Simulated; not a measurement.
## Single-point calculation, with input and output: GeS

System: GeS (Cmcm, 4 atoms in the cell).
Method: DFT PBEsol, scalar-relativistic, plane waves, PAW, no spin polarisation.

The structure derives from a Materials Project entry. It belongs to a series of runs on one base structure; here: mode 12 (282.9 1/cm) frozen in, largest displacement +0.175 A. Figures and captions count atoms from 1; the log counts them from 0 in places.

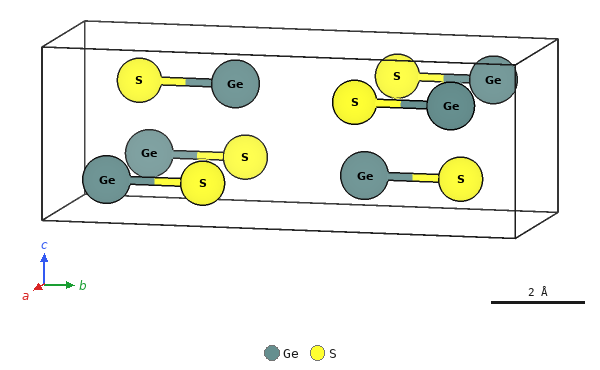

**Figure 1.** The structure (ball-and-stick view of the cell 2 times as large as that of the calculation, set on its symmetry axes, seen slightly off an axis).

The input
```yaml
crystal:
  lattice:
    - [1.9058970361, -5.2756172933, 0.0]
    - [1.9058970361, 5.2756172933, 0.0]
    - [0.0, 0.0, 3.7954983479]
  atoms:
    - { symbol: Ge, position: [0.8636010217, 0.1363989783, 0.25] }
    - { symbol: Ge, position: [0.1363989783, 0.8636010217, 0.75] }
    - { symbol: S, position: [0.6606670337, 0.3393329663, 0.25] }
    - { symbol: S, position: [0.3393329663, 0.6606670337, 0.75] }
basis:
  ecutwfc: 420
kpoints:
  mp_grid: { grid: [10, 10, 10] }
hamiltonian:
  xc: pbesol
scf:
  occupations: { method: gaussian, width: 0.03 }
output:
  forces: true
  stress: true
  eigenvalues: true
  write_density: true
  write_potential: true
  elf: true
  volumetric_format: npy
```

Launched with:
```bash
dft run input.yaml --threads 2 --pin off --max-ram 5120MiB --backend cpu --events-out ev --progress --plain --runs-dir out
```

Output
```
Engine: dft, x86_64-unknown-linux-gnu
Pseudopotentials: kind: paw
Pseudopotential: Ge, paw, valence charge 14, recommended cutoff 420 eV (normal), Ge.paw
Pseudopotential: S, paw, valence charge 6, recommended cutoff 420 eV (normal), S.paw
Functional definition: PBEsol
  exchange = pbesol_x
  correlation = pbesol_c
Crystal: 4 atoms, lattice volume = 76.326 Å³
Basis set: ecut = 420 eV, 1491 PW (Γ), exchange–correlation on 80×80×54 points (8 copies of the dense FFT grid, shifted against one another)
Bands: 24, of which v1, the nominal top of the filled ones, is band 20 counted from 1 (19 counted from 0)
Symmetry: 8 space group operations
Space group: Cmcm (ITA 63), of the structure as read, at distance tolerance 4.2e-5 Å
k-points: 186 of 1000
Non-local potential: Ge, projectors of the file, l = 0: 2, l = 1: 2, l = 2: 3, l = 3: 1
Non-local potential: S, projectors of the file, l = 0: 2, l = 1: 2, l = 2: 2
PAW form: soft (Blöchl's): semilocal exchange-correlation on the pseudo side does not see the compensation charge
PAW frozen core: Ge, regenerated for the run's functional, and the local potential with it (the file was generated under x = pbe(κ = 0.804, μ = 0.2195149727645171), c = pbe(β = 0.06672455060314922))
PAW frozen core: S, regenerated for the run's functional, and the local potential with it (the file was generated under x = pbe(κ = 0.804, μ = 0.2195149727645171), c = pbe(β = 0.06672455060314922))
PAW one-centre angular grid: Ge, 590 points (default); XC on 64 Gauss nodes
PAW one-centre angular grid: S, 110 points (default); XC on 64 Gauss nodes
Initial density: superposition of atomic densities (neutral atoms: chi_scale 0, normalization atom), corrected by the library's trained network
Initial wavefunctions: pseudopotential atomic-orbital guess
Functional: x = pbesol(κ = 0.804, μ = 0.12345679012345678), c = pbesol(β = 0.046)
SCF iter   1: F=—  HF=-10277.357352 eV  |F-HF|=—  |Δ(HF+E_count)|=         —  Δρ=5.05e-3  dr2=2.67e-2  ethr=1.77e-3  ⟨swp⟩=6.0  Hψ=20492  notcnv=0
preconditioner: auto → Resta (q_TF=auto, 2.450 Å⁻¹)  ε∞=3.1  [insulator: Δε(μ)=0.949 eV  Ē_g=18.343 eV  σ=0.030 eV  W_gap=1.00  n_scr=26 (ndim 8)  ℏωp=26.9 eV  f_vac=0.000  D(μ)=0.00/eV (n_scr^D=0)  ε∞_Penn≈3.1]
SCF iter   2: F=—  HF=-10277.348396 eV  |F-HF|=—  |Δ(HF+E_count)|=   8.96e-3  Δρ=2.09e-3  dr2=3.42e-3  ethr=6.67e-5  ⟨swp⟩=2.4  Hψ=7745  notcnv=0
SCF iter   3: F=—  HF=-10277.348167 eV  |F-HF|=—  |Δ(HF+E_count)|=   2.29e-4  Δρ=6.52e-4  dr2=2.71e-4  ethr=8.55e-6  ⟨swp⟩=2.3  Hψ=8047  notcnv=0
SCF iter   4: F=—  HF=-10277.348206 eV  |F-HF|=—  |Δ(HF+E_count)|=   3.89e-5  Δρ=2.49e-4  dr2=4.76e-5  ethr=6.78e-7  ⟨swp⟩=2.6  Hψ=8100  notcnv=0
SCF iter   5: F=—  HF=-10277.348197 eV  |F-HF|=—  |Δ(HF+E_count)|=   8.32e-6  Δρ=6.11e-5  dr2=2.61e-6  ethr=1.19e-7  ⟨swp⟩=2.0  Hψ=8184  notcnv=0
SCF iter   6: F=-10277.348199 eV  HF=-10277.348199 eV  |F-HF|=1.05e-7  |Δ(HF+E_count)|=   1.44e-6  Δρ=1.41e-5  dr2=9.47e-8  ethr=2.50e-10  ⟨swp⟩=6.1  Hψ=29656  notcnv=0
SCF 1 converged in 6 iterations: F = -10277.348199 eV  dr2 = 9.47e-8
  greatest PAW one-centre occupation: 0.999 electrons in one spin orbital (limit 2), on the Ge atom at site 1 (counted from 0), in its partial waves of l = 2
SCF converged after 6 iterations
Free energy (F): -10277.348199 eV
Harris-Foulkes:  -10277.348199 eV  (|F-HF|=1.05e-7)
Internal energy: -10277.348199 eV  (E = F + TS)
E sigma→0 (E₀):  -10277.348199 eV
Fermi energy:    9.020142 eV
--- Per-component energies (eV) ---
  E_band       = -270.927055
  E_kinetic    = 438.484672
  E_local      = -5097.669200  (includes V_loc(G=0)·N_el)
  E_nonlocal   = 890.665319
  E_hartree    = 2211.629262
  E_xc         = -344.362279
  E_vxc        = -306.651125  (∫ρ·V_xc dr)
  E_paw        = -5117.295189  (= ΣΔE_a)
  E_vpaw       = -619.022397  (= ΣTr[D̂ρ^β])
  E_aug_tail   = 0.000626  (compensation charges beyond the density's cutoff)
  E_ewald      = -3260.761181
  E_core_change = 1.959771  (= ΣΔE_core)
  E_smearing   = -0.000000  (= −TS)
  E_closure    = -0.000000  (closes the sum)
  Σ components = -10277.348199   (vs F -10277.348199, Δ=0.00e0)
--- Forces (eV/Å), atoms counted from 1 ---
  atom   1  Ge     0.00000000    -2.44689264     0.00000000
  atom   2  Ge     0.00000000     2.44689264     0.00000000
  atom   3  S      0.00000000     2.80285318     0.00000000
  atom   4  S      0.00000000    -2.80285318     0.00000000
  max |Σ_I F_I| component: 0.00e0 eV/Å
--- Stress (GPa, compression-positive) ---
        1.557143       0.000000       0.000000
        0.000000      22.500435       0.000000
        0.000000       0.000000       1.663323
  P = ⅓ Tr σ = 8.5736 GPa (85.736 kbar)
--- Band table (eV; the first three rows and the last of 186) ---
  k-point 0: bands = ["-15.9941", "-15.9900", "-15.9889", "-15.9844", "-15.9543", "-15.9320", "-15.9157", "-15.9078", "-15.8975", "-15.8889", "-7.1431", "-3.7798", "0.3906", "2.4659", "3.8385", "3.9492", "4.0126", "6.3130", "6.8278", "8.3390", "11.5691", "12.2987", "12.9258", "14.1212"]
  k-point 1: bands = ["-15.9932", "-15.9904", "-15.9884", "-15.9851", "-15.9534", "-15.9322", "-15.9153", "-15.9074", "-15.8976", "-15.8898", "-7.0641", "-3.8109", "0.2258", "2.5434", "3.6340", "3.9833", "4.1017", "6.3699", "7.0141", "8.1814", "11.8186", "11.8354", "12.2988", "13.8353"]
  k-point 2: bands = ["-15.9913", "-15.9911", "-15.9871", "-15.9869", "-15.9510", "-15.9327", "-15.9141", "-15.9063", "-15.8980", "-15.8926", "-6.8302", "-3.9441", "-0.0839", "2.6972", "2.9788", "4.3093", "4.3651", "6.5101", "7.4171", "7.7509", "10.8779", "11.1774", "12.2635", "13.3140"]
  k-point 185: bands = ["-15.9922", "-15.9922", "-15.9847", "-15.9847", "-15.9412", "-15.9412", "-15.9029", "-15.9029", "-15.9018", "-15.9018", "-5.2668", "-5.2668", "-0.3313", "-0.3313", "5.8184", "5.8184", "5.8274", "5.8274", "7.4079", "7.4079", "10.7607", "10.7607", "11.1602", "11.1602"]
```

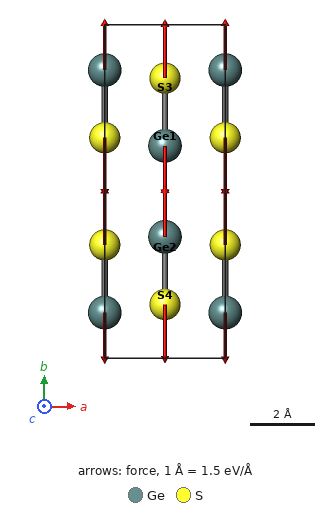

**Figure 2.** Forces on the atoms as red arrows (ball-and-stick view of the cell 2 times as large as that of the calculation, set on its symmetry axes, along the c axis; atoms are numbered from 1 in the order of the input). The largest act on S3, S4 (2.80 eV/Å); Ge1, Ge2 (2.45 eV/Å). The geometry is not a stationary point of this energy.

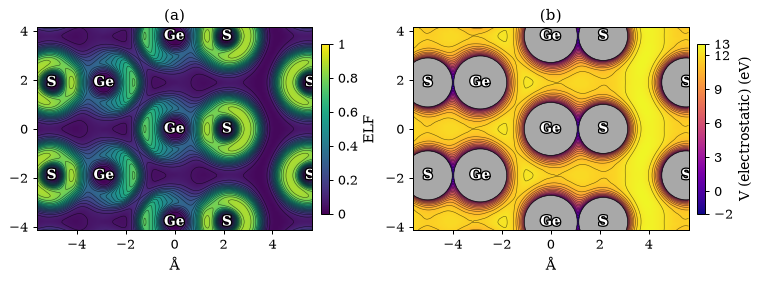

**Figure 3.** (a) ELF; (b) electrostatic potential (local pseudopotential plus Hartree) felt by an electron on the (100) plane of the conventional cell. Grey discs, where drawn, cover atomic cores. Ge–S (2.14 Å): the ELF is about 0.70 at the midpoint. Outside the cores the potential energy rises away from the atoms and is highest about 1.9 Å from the nearest atoms; outside the discs it spans about 14 eV, and its zero is arbitrary. The fields are those of the smooth PAW valence density.

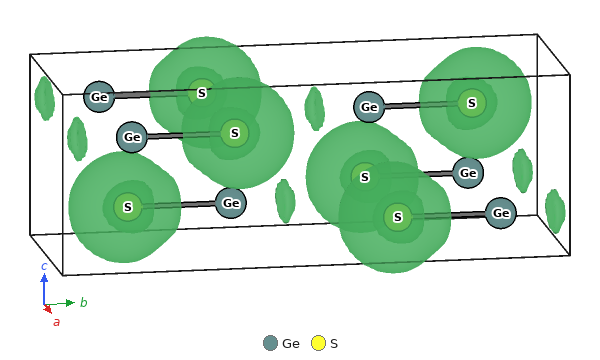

**Figure 4.** Isosurface of the electron localisation function at 0.7 (green), seen slightly off an axis. Only the valence region is drawn (cores and ρ < 0.01 e/Å³ removed). Sticks mark near contacts. The outline is the cell set on symmetry axes. Profiles from the grid: Ge–S (2.14 Å): the ELF is about 0.70 at the midpoint.

Key numbers

```tsv
quantity	value
outcome	converged
space group (tolerance 0.01 Å)	Cmcm (63)
electrons treated	40
free energy	−10277.3482 eV
Fermi energy	9.020 eV
gap on the k-point mesh	0.99 eV
pressure	8.57 GPa
largest force (length of the vector)	2.803 eV/Å
hardware	2 threads of Intel Xeon @ 2.50GHz (Skylake/Cascade Lake), 64 GiB of memory available, shared host
wall time	14 s (CPU time 27 s)
peak memory	0.6 GiB
```
